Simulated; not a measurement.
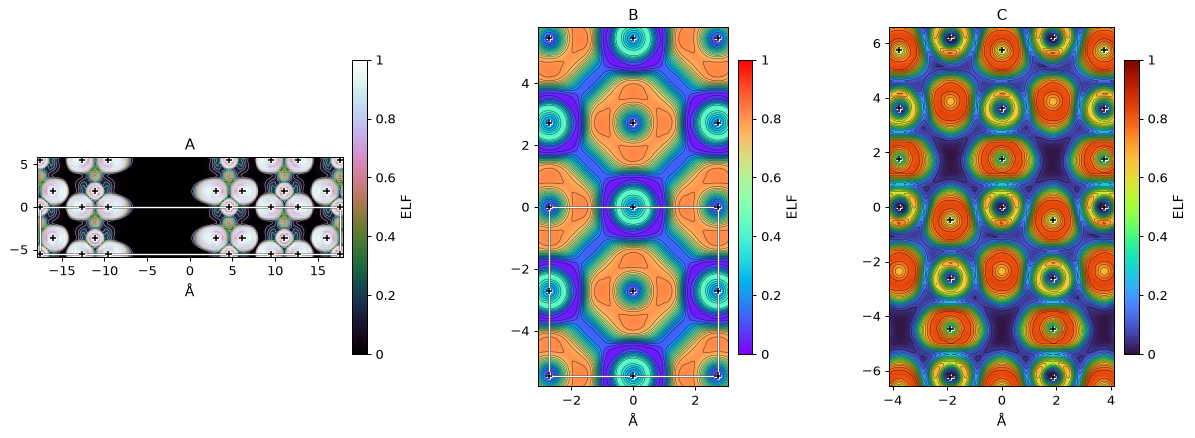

The ELF of 3 systems, each on a plane through atoms (crosses mark nuclei in the plane).

Theory: Kohn-Sham DFT of a periodic cell, PBE, built-in PAW.

System 1: WS$_{2}$, the (110) plane of the conventional cell. Space group P-3m1; a cell that goes back to a database of computed crystals (as listed there, or changed since), not necessarily the ambient phase.

```cif
data_structure
_symmetry_space_group_name_H-M 'P 1'
_symmetry_Int_Tables_number 1
_cell_length_a 3.1831
_cell_length_b 3.1831
_cell_length_c 35.1806
_cell_angle_alpha 90.000
_cell_angle_beta 90.000
_cell_angle_gamma 120.000
_cell_volume 308.70
loop_
_atom_site_label
_atom_site_type_symbol
_atom_site_fract_x
_atom_site_fract_y
_atom_site_fract_z
_atom_site_occupancy
W1 W 0.33333 0.66667 0.59232 1
W2 W 0.33333 0.66667 0.22340 1
W3 W 0.66667 0.33333 0.77660 1
W4 W 0.66667 0.33333 0.40768 1
S1 S 0.33333 0.66667 0.82115 1
S2 S 0.33333 0.66667 0.45202 1
S3 S 0.66667 0.33333 0.63662 1
S4 S 0.66667 0.33333 0.26774 1
S5 S 0.33333 0.66667 0.73226 1
S6 S 0.33333 0.66667 0.36338 1
S7 S 0.66667 0.33333 0.54798 1
S8 S 0.66667 0.33333 0.17885 1
```

System 2: TiO$_{2}$, the (110) plane of the conventional cell. Space group I4/m; a cell that goes back to a database of computed crystals (as listed there, or changed since), not necessarily the ambient phase.

```yaml
crystal:
  lattice:
    - [8.80931, 0.00000, 0.00000]
    - [0.00000, -8.80931, 0.00000]
    - [0.00000, 0.00000, -3.76491]
  atoms:
    - { symbol: Ti, position: [0.48863, 0.21029, 0.50000] }
    - { symbol: Ti, position: [0.98863, 0.71029, 0.00000] }
    - { symbol: Ti, position: [0.28971, 0.98863, 0.00000] }
    - { symbol: Ti, position: [0.78971, 0.48863, 0.50000] }
    - { symbol: Ti, position: [0.21029, 0.51137, 0.50000] }
    - { symbol: Ti, position: [0.71029, 0.01137, 0.00000] }
    - { symbol: Ti, position: [0.51137, 0.78971, 0.50000] }
    - { symbol: Ti, position: [0.01137, 0.28971, 0.00000] }
    - { symbol: O, position: [0.34753, 0.00716, 0.50000] }
    - { symbol: O, position: [0.84753, 0.50716, 0.00000] }
    - { symbol: O, position: [0.15612, 0.83846, 0.00000] }
    - { symbol: O, position: [0.65612, 0.33846, 0.50000] }
    - { symbol: O, position: [0.49284, 0.84753, 0.00000] }
    - { symbol: O, position: [0.99284, 0.34753, 0.50000] }
    - { symbol: O, position: [0.33846, 0.34388, 0.50000] }
    - { symbol: O, position: [0.83846, 0.84388, 0.00000] }
    - { symbol: O, position: [0.66154, 0.65612, 0.50000] }
    - { symbol: O, position: [0.16154, 0.15612, 0.00000] }
    - { symbol: O, position: [0.00716, 0.65247, 0.50000] }
    - { symbol: O, position: [0.50716, 0.15247, 0.00000] }
    - { symbol: O, position: [0.34388, 0.66154, 0.50000] }
    - { symbol: O, position: [0.84388, 0.16154, 0.00000] }
    - { symbol: O, position: [0.65247, 0.99284, 0.50000] }
    - { symbol: O, position: [0.15247, 0.49284, 0.00000] }
```

System 3: MgSe, the (100) plane of the conventional cell. Space group Fm-3m; computed pressure about 2 GPa in this cell.

```
CELL_PARAMETERS angstrom
5.45100 0.00000 0.00000
0.00000 5.45100 0.00000
0.00000 0.00000 5.45100
ATOMIC_POSITIONS crystal
Se 0.50000 0.00000 0.00000
Se 0.00000 0.50000 0.00000
Se 0.00000 0.00000 0.50000
Se 0.50000 0.50000 0.50000
Mg 0.00000 0.00000 0.00000
Mg 0.50000 0.50000 0.00000
Mg 0.50000 0.00000 0.50000
Mg 0.00000 0.50000 0.50000
```

Which map belongs to which system?

Panel A is system 1, WS$_{2}$: the plane holds W and S. W–S (2.41 Å): the ELF peaks at about 0.85 in the valence shell of S, 0.8 Å from its nucleus, and is about 0.50 at the midpoint. Panel B is system 3, MgSe: the plane holds Se and Mg. Mg–Se (2.73 Å): the ELF is about 0.75 at the midpoint; a largely ionic contact. Panel C is system 2, TiO$_{2}$: the plane holds Ti and O. Ti–O (1.77 Å): the ELF peaks at about 0.80 in the valence shell of O, 0.5 Å from its nucleus, and is about 0.25 at the midpoint; no localised pair shows between them.

Wall times: PBE single point (2 atoms), 1 s on 2 threads of Arm Neoverse V2; PBE band structure (12 atoms), 22 s on 4 threads of Arm Neoverse V1; PBE cell relaxation (12 atoms), 3.8 min on 4 threads of Arm Neoverse V1. Launch command of the longest: `dft run input.yaml --threads 4 --pin off --max-ram 11264MiB --backend cpu --events-out ev --progress --plain --runs-dir out`. This isn't a like-for-like benchmark. The hosts were shared, so the times are rough. The program was a development build.
